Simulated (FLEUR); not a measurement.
# Energy of CaO along an even scaling of the cell

System: CaO (Fm-3m, 2 atoms in the cell).
Method: Kohn-Sham DFT of a periodic cell, WC, all-electron, no spin polarisation (FLEUR MaX-R8.1 (later development tree)).

The 5 runs differ only in the geometry, by an even scaling of the cell at fixed fractional positions. The structure derives from a Materials Project entry.

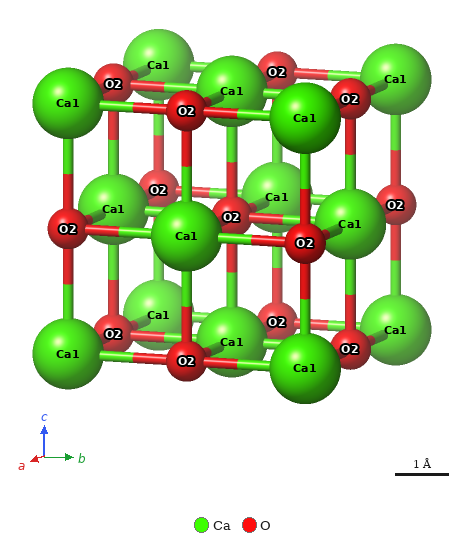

Figure 1. The structure of run 3 (ball-and-stick view of the cell 4 times as large as that of the calculation, set on its symmetry axes, seen slightly off an axis; atoms are numbered from 1 in the order of the input).

### Input of run 3
```
<?xml version="1.0" encoding="UTF-8" standalone="no"?>
<fleurInput fleurInputVersion="0.39">
   <comment>
      CaO                                                                                                 
   </comment>
   <calculationSetup>
      <cutoffs Kmax="4.24" Gmax="13.2" GmaxXC="13.2" numbands="0"/>
      <scfLoop itmax="60" minDistance="0.00001" maxIterBroyd="15" imix="Anderson" alpha="0.05" precondParam="0.0" spinf="2.0" sdNocoIR="T"/>
      <coreElectrons ctail="T" frcor="F" kcrel="0" coretail_lmax="0"/>
      <xcFunctional name="wc" relativisticCorrections="F"/>
      <magnetism jspins="1"/>
      <soc l_soc="F" theta="0.0" phi="0.0" spav="F"/>
      <expertModes spex="0" secvar="F"/>
      <geometryOptimization l_f="F" forcealpha="1.0" forcemix="BFGS" epsdisp="0.00001" epsforce="0.00001"/>
      <ldaU l_linMix="F" mixParam="0.05" spinf="1.0"/>
   </calculationSetup>
   <cell>
      <bzIntegration valenceElectrons="16.0" mode="hist" fermiSmearingEnergy="0.00183747">
         <kPointListSelection listName="default-1"/>
         <!-- k-points included here -->
         <xi:include xmlns:xi="http://www.w3.org/2001/XInclude" href="kpts.xml"> </xi:include>
      </bzIntegration>
      <!-- symmetry operations included here -->
      <xi:include xmlns:xi="http://www.w3.org/2001/XInclude" href="sym.xml"> </xi:include>
      <bulkLattice scale="1.0000000000">
         <bravaisMatrix>
            <row-1>    0.0000000000000000     4.5420619906623356     4.5420619906623356</row-1>
            <row-2>    4.5420619906623356     0.0000000000000000     4.5420619906623356</row-2>
            <row-3>    4.5420619906623356     4.5420619906623356     0.0000000000000000</row-3>
         </bravaisMatrix>
      </bulkLattice>
   </cell>
   <atomSpecies>
      <species name="Calcium (Ca)" element="Ca" atomicNumber="20">
         <mtSphere radius="2.31" gridPoints="787" logIncrement="0.015"/>
         <atomicCutoffs lmax="10" lnonsphr="8"/>
         <electronConfig flipSpins="F">
            <coreConfig>(1s1/2) (2s1/2) (2p1/2) (2p3/2)</coreConfig>
            <valenceConfig>(3s1/2) (3p1/2) (3p3/2) (4s1/2)</valenceConfig>
         </electronConfig>
         <energyParameters s="4" p="3" d="3" f="4"/>
         <lo type="SCLO" l="0" n="3" eDeriv="0"/>
         <lo type="HELO" l="1" n="4" eDeriv="0"/>
         <lo type="HELO" l="1" n="4" eDeriv="1"/>
         <lo type="SCLO" l="2" n="3" eDeriv="2"/>
         <lo type="SCLO" l="3" n="4" eDeriv="2"/>
      </species>
      <species name="Oxygen (O)" element="O" atomicNumber="8">
         <mtSphere radius="1.77" gridPoints="603" logIncrement="0.018"/>
         <atomicCutoffs lmax="8" lnonsphr="6"/>
         <electronConfig flipSpins="F">
            <coreConfig>(1s1/2)</coreConfig>
            <valenceConfig>(2s1/2) (2p1/2) (2p3/2)</valenceConfig>
            <stateOccupation state="(2p1/2)" spinUp="0.666667" spinDown="0.666667"/>
            <stateOccupation state="(2p3/2)" spinUp="1.333333" spinDown="1.333333"/>
         </electronConfig>
         <energyParameters s="2" p="2" d="3" f="4"/>
         <lo type="SCLO" l="0" n="2" eDeriv="2"/>
         <lo type="SCLO" l="1" n="2" eDeriv="2"/>
         <lo type="SCLO" l="2" n="3" eDeriv="2"/>
      </species>
   </atomSpecies>
   <atomGroups>
      <atomGroup species="Calcium (Ca)">
         <relPos label="                   1">.0000000000 .0000000000 .0000000000</relPos>
         <force calculate="T" relaxXYZ="TTT"/>
      </atomGroup>
      <atomGroup species="Oxygen (O)">
         <relPos label="                   2">1.000/2.000 1.000/2.000 1.000/2.000</relPos>
         <force calculate="T" relaxXYZ="TTT"/>
      </atomGroup>
   </atomGroups>
   <output dos="F" band="F" slice="F">
      <checks vchk="F" cdinf="F"/>
      <bandDOS minEnergy="-.5*Htr" maxEnergy="0.5*Htr" sigma="0.015" storeEVData="T"/>
      <vacuumDOS vacdos="F" integ="F" star="F" nstars="0" locx1="0.0" locy1="0.0" locx2="0.0" locy2="0.0" nstm="0" tworkf="0.0"/>
      <unfoldingBand unfoldBand="F" supercellX="1" supercellY="1" supercellZ="1"/>
      <plotting iplot="0" polar="F">
         <plot TwoD="T" vec1="  1.0  0.0  0.0" vec2="  0.0  1.0  0.0" vec3="  0.0  0.0  1.0" zero="  0.0  0.0  0.0" file="plot"/>
      </plotting>
      <chargeDensitySlicing numkpt="0" minEigenval="0.0" maxEigenval="0.0" nnne="0" pallst="F"/>
      <specialOutput eonly="F"/>
      <moessbauerParams electricFieldGradient="T" isomerShift="T" coreHyperfine="T" valenceHyperfine="T"/>
      <magneticCircularDichroism mcd="F" energyLo="-10.0" energyUp="0.0"/>
   </output>
  <!-- We include the file relax.xml here to enable relaxations (see documentation) -->
  <xi:include xmlns:xi="http://www.w3.org/2001/XInclude" href="relax.xml"> <xi:fallback/> </xi:include>
</fleurInput>
```

Command:
```bash
inpgen -f crystal.txt -profile fastHighL; fleur_MPI
```

Run 2 has the same physical settings and fractional positions; its lattice vectors (Å) are:
```
   0.000000    2.371071    2.371071
   2.371071    0.000000    2.371071
   2.371071    2.371071    0.000000
```

### Results, with one run withheld

| run | volume per atom (Å³) | free energy per atom, from the lowest run given (meV) | gap on the mesh (eV) |
| --- | --- | --- | --- |
| 1 | 13.052 | 3.19 | 3.53 |
| 2 | 13.330 | ? | ? |
| 3 | 13.886 | 0.00 | 3.56 |
| 4 | 14.441 | 16.65 | 3.57 |
| 5 | 14.719 | 29.29 | 3.58 |

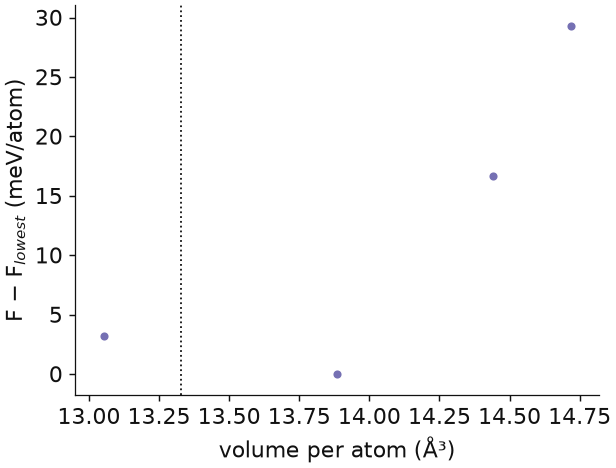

Figure 2. Free energy per atom of the runs given; the dotted line marks run 2.

What should run 2 give?

A quadratic polynomial in V^(−2/3) (the Birch–Murnaghan form), fitted to the 4 runs given, misses them by at most 0.10 meV per atom. With x = V^(−2/3) − 0.17215 Å⁻², it reads F = 2.3757 − 2792.5 x + 3.5069e+05 x² (meV per atom). At run 2 it gives −2.12 meV per atom, and the run itself gives −2.10. The fit has its minimum at 13.528 Å³ per atom, where V d²F/dV² gives 115 GPa: the bulk modulus at this level, since symmetry fixes the shape and the positions. The gap on the mesh goes, without turning, from 3.53 eV in run 1 to 3.58 eV in run 5; run 2 has 3.54 eV. These are gaps of this functional on this mesh, which can miss the band edges; they aren't the measured gap.

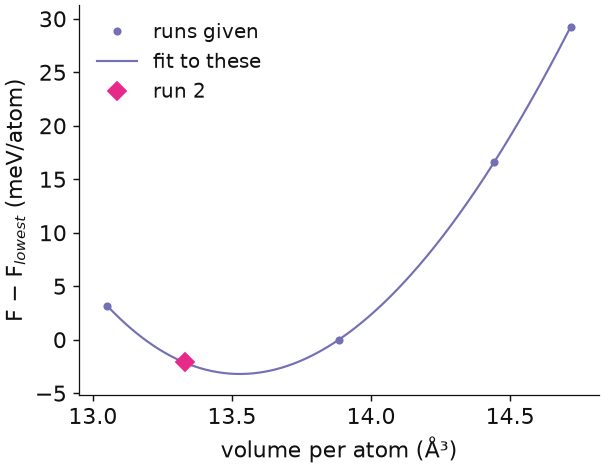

Figure 3. The fit and the withheld run.

### Output (run 2)
```
Welcome to FLEUR        (www.flapw.de)
      MaX-Release 8.1          (www.max-centre.eu)

 ========== k-point set info ==========
 Selected k-point list: default-1
 k-point list type: mesh
 10 x 10 x 10
 Number of k points: 47

 ------------Calculation Setup---------------------------
 Number of MPI-tasks      :            1
 Number of PE/node        :            1
 Number of OMP-threads    :            1
 Most efficient MPI parallelization for:
           1          47
 Additional eigenvalue parallelization possible
 Number of basis functions:          329
 Approximate size of matrices (H+S) per k-point:         0.002 GB
 --------------------------------------------------------

 Iteration:     1   Distance:      21.10303893 me/bohr^3

 Iteration:     2   Distance:      17.51534832 me/bohr^3

 Iteration:     3   Distance:       5.93560672 me/bohr^3

 Iteration:     4   Distance:       7.33071908 me/bohr^3

 Iteration:     5   Distance:       1.01521683 me/bohr^3

 Iteration:     6   Distance:       1.49588710 me/bohr^3

 Iteration:     7   Distance:       0.27819994 me/bohr^3

 Iteration:     8   Distance:       0.08210682 me/bohr^3

 Iteration:     9   Distance:       0.02306656 me/bohr^3

 Iteration:    10   Distance:       0.02243513 me/bohr^3

 Iteration:    11   Distance:       0.00218795 me/bohr^3

 Iteration:    12   Distance:       0.00018135 me/bohr^3

 Iteration:    13   Distance:       0.00031506 me/bohr^3

 Iteration:    14   Distance:       0.00001280 me/bohr^3

 Iteration:    15   Distance:       0.00000478 me/bohr^3

 ********************************************************************
 Run finished successfully
 Stop message:
   all done
 ********************************************************************
```

Run times: 5 timed runs behind this (WC equation of state; inputs of 2 atoms) took 24 to 26 s of wall time each (median 25 s), on one thread of Arm Neoverse V1. The hosts were shared, so the times are rough.
